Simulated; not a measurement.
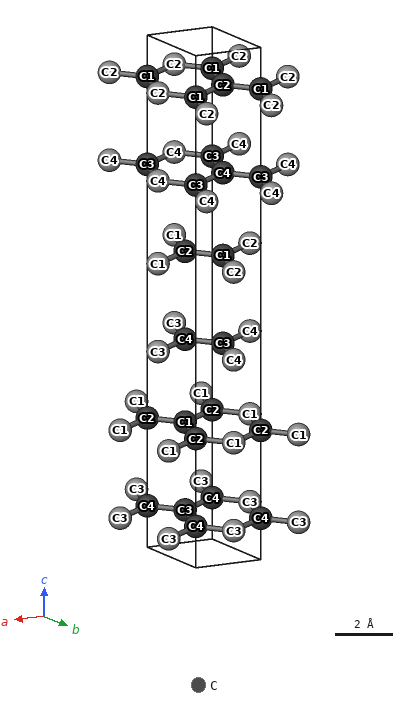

**Figure 1.** The input geometry of run 1 (ball-and-stick view of the cell 3 times as large as that of the calculation, set on its symmetry axes, seen at an oblique angle; neighbours outside the cell are drawn fainter; atoms are numbered from 1 in the order of the input). Near neighbours in the crystal (not all of them lie inside the picture): C has 3 C at 1.38 Å.

## Two runs on C

System: C (R-3m, 4 atoms in the cell).
Method of run 1: DFT, PBE, plane waves, PAW, no spin polarisation.

The structure derives from a Materials Project entry. The geometry comes from this level: r2scan-rvv10 (a point of a series of volumes). Text and figures count atoms from 1; the logs count them from 0 in places.

### Input file, run 1
```yaml
crystal:
  lattice:
    - [1.1938576576, 0.6892740399, 6.7246435162]
    - [-1.1938576576, 0.6892740399, 6.7246435162]
    - [0.0, -1.3785480799, 6.7246435162]
  atoms:
    - { symbol: C, position: [0.9191129941, 0.9191129941, 0.9191129941] }
    - { symbol: C, position: [0.2524458879, 0.2524458879, 0.2524458879] }
    - { symbol: C, position: [0.7475541121, 0.7475541121, 0.7475541121] }
    - { symbol: C, position: [0.0808870059, 0.0808870059, 0.0808870059] }
kpoints:
  mp_grid: { grid: [4, 4, 4] }
hamiltonian:
  xc: pbe
scf:
  occupations: { method: fermi_dirac, width: 0.02 }
  n_extra_bands: 5
output:
  forces: true
  stress: true
  eigenvalues: true
basis:
  ecutwfc: 260
```

Command:
```bash
dft run input.yaml --threads 2 --pin off --max-ram 2764MiB --backend cpu --events-out ev --progress --plain --runs-dir out
```

Hardware: 2 threads of Arm Neoverse V1, 24 GiB of memory available, shared host.

### Output, shortened to warnings, some set-up lines, iterations and results (run 1)
```
Warning: basis.ecutwfc = 260 eV is below the records' recommended 420 eV, and the density's cutoff is lower with it unless basis.ecutrho_ratio is high enough to keep the records' density cutoff: compare with a run at a higher cutoff
Basis set: ecut = 260 eV, 311 PW (Γ), FFT grids on a1−a3, a2−a3, a3, exchange–correlation on 30×30×80 points (8 copies of the dense FFT grid, shifted against one another)
Symmetry: 12 space group operations
k-points: 13 of 64
Initial density: superposition of atomic densities (neutral atoms: chi_scale 0, normalization atom), corrected by the library's trained network
[...]
SCF iter   1: F=—  HF=-1001.781197 eV  |F-HF|=—  |Δ(HF+E_count)|=         —  Δρ=2.20e-2  dr2=3.65e-2  ethr=1.77e-3  ⟨swp⟩=5.5  Hψ=919  notcnv=0
SCF iter   2: F=—  HF=-1001.787339 eV  |F-HF|=—  |Δ(HF+E_count)|=   6.14e-3  Δρ=1.04e-2  dr2=7.00e-3  ethr=2.28e-4  ⟨swp⟩=2.2  Hψ=340  notcnv=0  defer=13
SCF iter   3: F=—  HF=-1001.791647 eV  |F-HF|=—  |Δ(HF+E_count)|=   4.31e-3  Δρ=1.35e-3  dr2=1.01e-3  ethr=4.38e-5  ⟨swp⟩=2.8  Hψ=306  notcnv=0  defer=13
SCF iter   4: F=—  HF=-1001.791495 eV  |F-HF|=—  |Δ(HF+E_count)|=   1.52e-4  Δρ=5.39e-4  dr2=1.74e-4  ethr=6.31e-6  ⟨swp⟩=2.1  Hψ=271  notcnv=0  defer=13
SCF iter   5: F=—  HF=-1001.791469 eV  |F-HF|=—  |Δ(HF+E_count)|=   2.56e-5  Δρ=1.83e-4  dr2=1.23e-5  ethr=1.09e-6  ⟨swp⟩=2.2  Hψ=197  notcnv=0  defer=13
SCF iter   6: F=—  HF=-1001.791285 eV  |F-HF|=—  |Δ(HF+E_count)|=   1.85e-4  Δρ=4.28e-5  dr2=4.08e-7  ethr=7.69e-8  ⟨swp⟩=2.8  Hψ=265  notcnv=0  defer=13
SCF iter   7: F=-1001.791285 eV  HF=-1001.791285 eV  |F-HF|=1.26e-8  |Δ(HF+E_count)|=   1.57e-7  Δρ=7.88e-6  dr2=8.27e-9  ethr=6.25e-10  ⟨swp⟩=8.8  Hψ=856  notcnv=0
SCF 1 converged in 7 iterations: F = -1001.791285 eV  dr2 = 8.27e-9
SCF converged after 7 iterations
Free energy (F): -1001.791285 eV
Harris-Foulkes:  -1001.791285 eV  (|F-HF|=1.26e-8)
Internal energy: -1001.791285 eV  (E = F + TS)
E sigma→0 (E₀):  -1001.791285 eV
Fermi energy:    7.360661 eV
--- Per-component energies (eV) ---
  E_band       = -28.418269
  E_kinetic    = 378.632338
  E_local      = -639.387644  (includes V_loc(G=0)·N_el)
  E_nonlocal   = 105.328566
  E_hartree    = 198.453219
  E_xc         = -196.706683
  E_vxc        = -243.861414  (∫ρ·V_xc dr)
  E_paw        = -396.279718  (= ΣΔE_a)
  E_vpaw       = -26.036866  (= ΣTr[D̂ρ^β])
  E_aug_tail   = 0.000314  (compensation charges beyond the density's cutoff)
  E_ewald      = -451.831677
  E_smearing   = -0.000000  (= −TS)
  E_closure    = -0.000000  (closes the sum)
  Σ components = -1001.791285   (vs F -1001.791285, Δ=0.00e0)
--- Forces (eV/Å), atoms counted from 1 ---
  atom   1  C     -0.00000000     0.00000000    -0.01016820
  atom   2  C      0.00000000     0.00000000    -0.01710733
  atom   3  C     -0.00000000    -0.00000000     0.01710733
  atom   4  C      0.00000000    -0.00000000     0.01016820
  max |Σ_I F_I| component: 3.70e-17 eV/Å
--- Stress (GPa, compression-positive) ---
       59.065424      -0.000000      -0.000000
       -0.000000      59.065424       0.000000
        0.000000       0.000000       4.477722
  P = ⅓ Tr σ = 40.8695 GPa (408.695 kbar)
```

The input of run 2 differs as follows (lines with − go, lines with + come):
```diff
-    - [1.1938576576, 0.6892740399, 6.7246435162]
-    - [-1.1938576576, 0.6892740399, 6.7246435162]
-    - [0.0, -1.3785480799, 6.7246435162]
+    - [1.2594024257, 0.7271163295, 7.0938376132]
+    - [-1.2594024257, 0.7271163295, 7.0938376132]
+    - [0.0, -1.454232659, 7.0938376132]
```

How does run 2 compare with run 1?

With the same functional and potentials, run 2 lies 108.9 meV per atom lower. The gap on the mesh goes from 3.30 to 3.13 eV. The pressure goes from 40.87 to −8.25 GPa. The volume per atom goes from 8.30 to 9.74 Å³. The number of SCF iterations is the same. The plane waves at Γ go from 311 to 385.

### Output, shortened to warnings, some set-up lines, iterations and results (run 2)
```
Warning: basis.ecutwfc = 260 eV is below the records' recommended 420 eV, and the density's cutoff is lower with it unless basis.ecutrho_ratio is high enough to keep the records' density cutoff: compare with a run at a higher cutoff
Basis set: ecut = 260 eV, 385 PW (Γ), FFT grids on a1−a3, a2−a3, a3, exchange–correlation on 30×30×80 points (8 copies of the dense FFT grid, shifted against one another)
Symmetry: 12 space group operations
k-points: 13 of 64
Initial density: superposition of atomic densities (neutral atoms: chi_scale 0, normalization atom), corrected by the library's trained network
[...]
SCF iter   1: F=—  HF=-1002.214974 eV  |F-HF|=—  |Δ(HF+E_count)|=         —  Δρ=1.76e-2  dr2=2.60e-2  ethr=1.77e-3  ⟨swp⟩=5.5  Hψ=931  notcnv=0
SCF iter   2: F=—  HF=-1002.223112 eV  |F-HF|=—  |Δ(HF+E_count)|=   8.14e-3  Δρ=8.38e-3  dr2=5.45e-3  ethr=1.62e-4  ⟨swp⟩=2.2  Hψ=331  notcnv=0  defer=13
SCF iter   3: F=—  HF=-1002.227177 eV  |F-HF|=—  |Δ(HF+E_count)|=   4.06e-3  Δρ=9.70e-4  dr2=8.76e-4  ethr=3.41e-5  ⟨swp⟩=2.8  Hψ=306  notcnv=0  defer=13
SCF iter   4: F=—  HF=-1002.226981 eV  |F-HF|=—  |Δ(HF+E_count)|=   1.96e-4  Δρ=3.70e-4  dr2=6.25e-5  ethr=5.48e-6  ⟨swp⟩=2.3  Hψ=265  notcnv=0  defer=13
SCF iter   5: F=—  HF=-1002.226906 eV  |F-HF|=—  |Δ(HF+E_count)|=   7.49e-5  Δρ=1.10e-4  dr2=2.08e-6  ethr=3.91e-7  ⟨swp⟩=2.5  Hψ=234  notcnv=0  defer=13
SCF iter   6: F=—  HF=-1002.226907 eV  |F-HF|=—  |Δ(HF+E_count)|=   1.17e-6  Δρ=3.91e-5  dr2=4.47e-7  ethr=1.30e-8  ⟨swp⟩=2.2  Hψ=256  notcnv=0  defer=13
SCF iter   7: F=-1002.226907 eV  HF=-1002.226907 eV  |F-HF|=5.33e-9  |Δ(HF+E_count)|=   1.04e-8  Δρ=5.69e-6  dr2=4.64e-9  ethr=6.25e-10  ⟨swp⟩=8.7  Hψ=831  notcnv=0
SCF 1 converged in 7 iterations: F = -1002.226907 eV  dr2 = 4.64e-9
SCF converged after 7 iterations
Free energy (F): -1002.226907 eV
Harris-Foulkes:  -1002.226907 eV  (|F-HF|=5.33e-9)
Internal energy: -1002.226907 eV  (E = F + TS)
E sigma→0 (E₀):  -1002.226907 eV
Fermi energy:    5.673221 eV
--- Per-component energies (eV) ---
  E_band       = -47.400984
  E_kinetic    = 358.684615
  E_local      = -649.429168  (includes V_loc(G=0)·N_el)
  E_nonlocal   = 101.373574
  E_hartree    = 201.423625
  E_xc         = -191.279085
  E_vxc        = -236.792037  (∫ρ·V_xc dr)
  E_paw        = -394.684321  (= ΣΔE_a)
  E_vpaw       = -24.085528  (= ΣTr[D̂ρ^β])
  E_aug_tail   = 0.000247  (compensation charges beyond the density's cutoff)
  E_ewald      = -428.316396
  E_smearing   = -0.000000  (= −TS)
  E_closure    = -0.000000  (closes the sum)
  Σ components = -1002.226907   (vs F -1002.226907, Δ=0.00e0)
--- Forces (eV/Å), atoms counted from 1 ---
  atom   1  C      0.00000000     0.00000000     0.00073910
  atom   2  C      0.00000000    -0.00000000    -0.00565716
  atom   3  C      0.00000000     0.00000000     0.00565716
  atom   4  C      0.00000000    -0.00000000    -0.00073910
  max |Σ_I F_I| component: 8.67e-19 eV/Å
--- Stress (GPa, compression-positive) ---
      -13.180476       0.000000       0.000000
        0.000000     -13.180476      -0.000000
        0.000000      -0.000000       1.621870
  P = ⅓ Tr σ = -8.2464 GPa (-82.464 kbar)
```

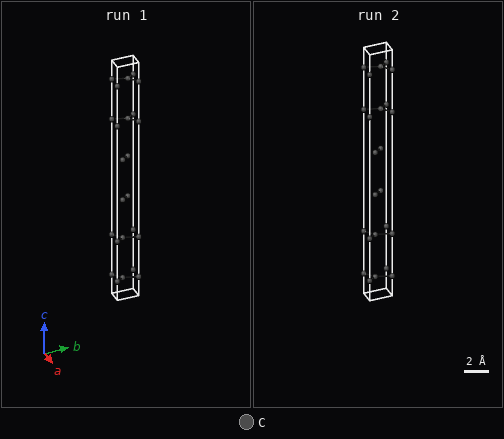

**Figure 2.** The two input geometries at one scale (ball-and-stick view of the cell 3 times as large as that of the calculation, set on its symmetry axes, seen slightly off an axis). No atom moves by more than 0.005 Å relative to the cell. The volume changes by +17.4 %, with a = b 2.388 → 2.519 Å (+5.5 %), c 20.174 → 21.282 Å (+5.5 %). Among the contacts that change: C–C 1.379 → 1.454 Å.

### The two runs side by side

```csv
quantity,run 1,run 2
outcome,converged,converged
free energy per atom (eV),−250.4478,−250.5567
gap on the mesh (eV),3.30,3.13
pressure (GPa),40.87,−8.25
volume per atom (Å³),8.30,9.74
largest force (eV/Å),0.017,0.006
SCF iterations,7,7
irreducible k-points,13,13
plane waves at Γ,311,385
```

For both runs: Warnings: the cutoff is below the recommended one. The k-point mesh may be coarse for a cell of this size, so the results may not be converged.

Run times: of two timed runs behind this (PBE single point; inputs of 4 atoms), the shorter took 0.29 s of wall time and the longer 0.3 s, on 2 threads of Arm Neoverse V1. The machines were shared, and the program was a development build.
